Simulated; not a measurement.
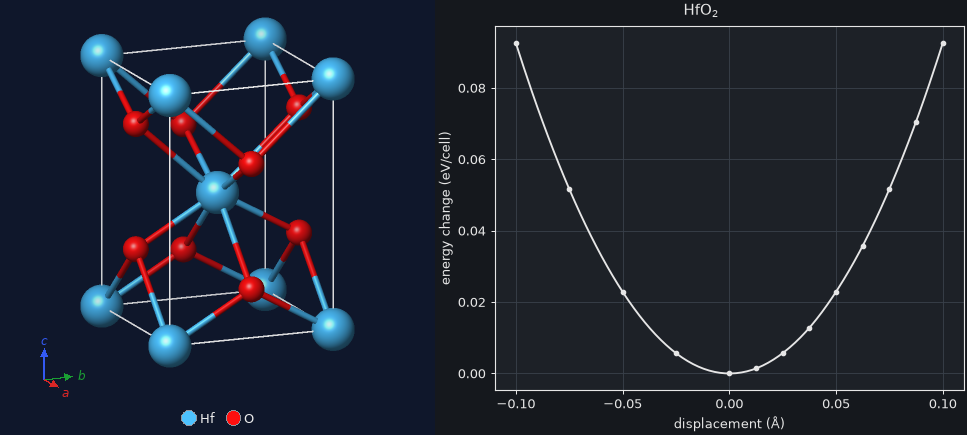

The picture above shows the energy change against displacement for HfO₂, space group P4_2/nmc (No. 137). The cell is drawn beside the plot.

Structure:
```
CELL_PARAMETERS angstrom
3.60430 0.00000 0.00000
0.00000 3.60430 0.00000
0.00000 0.00000 5.26397
ATOMIC_POSITIONS crystal
Hf 0.50000 0.50000 0.50000
Hf 0.00000 0.00000 0.00000
O 0.00000 0.50000 0.69325
O 0.50000 0.00000 0.80675
O 0.50000 0.00000 0.30675
O 0.00000 0.50000 0.19325
```

Method: all atoms of one element of a crystal moved along a line, all else fixed, by plane-wave density functional theory with PAW datasets, free energies less that of the undisturbed cell, pressure positive in compression; scalar-relativistic. Level: PBE, no spin polarisation.

- wave cutoff: 420 eV
- k mesh: 6×6×4
- occupations: Gaussian
- smearing width: 0.05 eV
- k shift: (0, 0, 0) (mesh steps)
- start: relaxed
- moved element: O
- direction: (0, −0.7448, 0.6673) (Cartesian unit vector)

The points at displacement −0.075, −0.025, 0.05 and 0.1 follow from computed ones by symmetry.

From this curve and the settings, what does the calculation give for the force along the direction (sum over moved atoms), pressure and gap on the k mesh at the same points?

The force along the direction (sum over moved atoms) falls from 1.88 eV/Å at displacement −0.1000 Å to −1.88 eV/Å at 0.1000 Å, and changes sign near 0.000 Å. The pressure goes from 1.131 GPa at displacement −0.1000 Å to 1.131 GPa at 0.1000 Å, not monotonically, with a low of 0.024 GPa at 0.0000 Å. The gap on the k mesh stays open and runs from 4.691 eV at displacement −0.1000 Å to 4.691 eV at 0.1000 Å, with its least value, 4.670 eV, at 0.0000 Å.

| displacement (Å) | force along the direction (sum over moved atoms) (eV/Å) | pressure (GPa) | gap on the k mesh (eV) |
| --- | --- | --- | --- |
| −0.1000 | 1.88 | 1.131 | 4.691 |
| −0.0750 | 1.39 | 0.645 | 4.682 |
| −0.0500 | 0.92 | 0.299 | 4.676 |
| −0.0250 | 0.46 | 0.092 | 4.672 |
| 0.0000 | 0.00 | 0.024 | 4.670 |
| 0.0125 | −0.23 | 0.041 | 4.671 |
| 0.0250 | −0.46 | 0.092 | 4.672 |
| 0.0375 | −0.69 | 0.178 | 4.673 |
| 0.0500 | −0.92 | 0.299 | 4.676 |
| 0.0625 | −1.15 | 0.454 | 4.679 |
| 0.0750 | −1.39 | 0.645 | 4.682 |
| 0.0875 | −1.63 | 0.870 | 4.686 |
| 0.1000 | −1.88 | 1.131 | 4.691 |

Time and hardware: 8 of the runs behind this (PBE single point; inputs of 6 atoms) needed 4.3 to 13 s of wall time each (median 13 s), on one thread of Arm Neoverse V2. Launch command: `dft run input.yaml --threads 1 --pin off --max-ram 2560MiB --backend cpu --events-out ev --progress --plain --runs-dir out`. The hosts were shared, and the program was a development build.
